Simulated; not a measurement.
```cif
data_structure
_symmetry_space_group_name_H-M 'P 1'
_symmetry_Int_Tables_number 1
_cell_length_a 2.6060
_cell_length_b 2.6060
_cell_length_c 2.6060
_cell_angle_alpha 90.000
_cell_angle_beta 90.000
_cell_angle_gamma 90.000
_cell_volume 17.70
loop_
_atom_site_label
_atom_site_type_symbol
_atom_site_fract_x
_atom_site_fract_y
_atom_site_fract_z
_atom_site_occupancy
Be1 Be 0.00000 0.00000 0.00000 1
Co1 Co 0.50000 0.50000 0.50000 1
```

Space group Pm-3m; computed pressure about −3 GPa in this cell; spin-polarised.

The calculation used DFT, PBE, PAW with the program's default frozen-core files, scalar-relativistic.

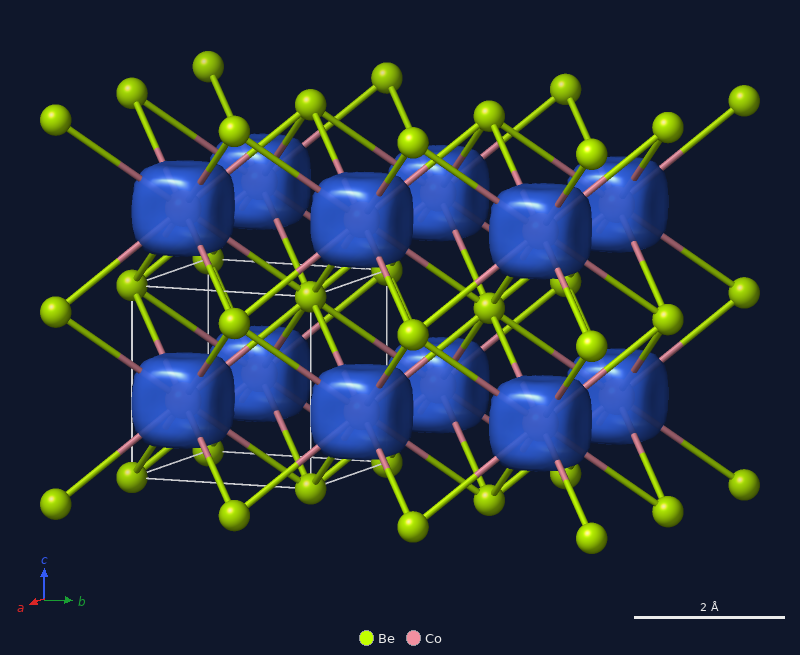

BeCo. Isosurfaces of the spin density (up minus down) at +0.05 (blue) and −0.05 e/Å³ (red), seen slightly off an axis. Sticks mark near contacts.

Question: Where is the spin, and how is it ordered?

Answer: The largest spin moments sit on Co: +0.4 μB in one cell of 2 atoms: parallel main moments, as the calculation's own cell holds one site of this kind. The cell of the calculation (2 atoms) carries 0.3 μB of net spin moment. Only one sign reaches the isovalue.

Time and hardware: the run behind this (2 atoms in its input) needed 3.9 s (wall time) on 2 threads of Intel Xeon Platinum 8259CL (Skylake/Cascade Lake), with a peak memory of 0.34 GiB. The host was shared with other jobs. The program was a development build.
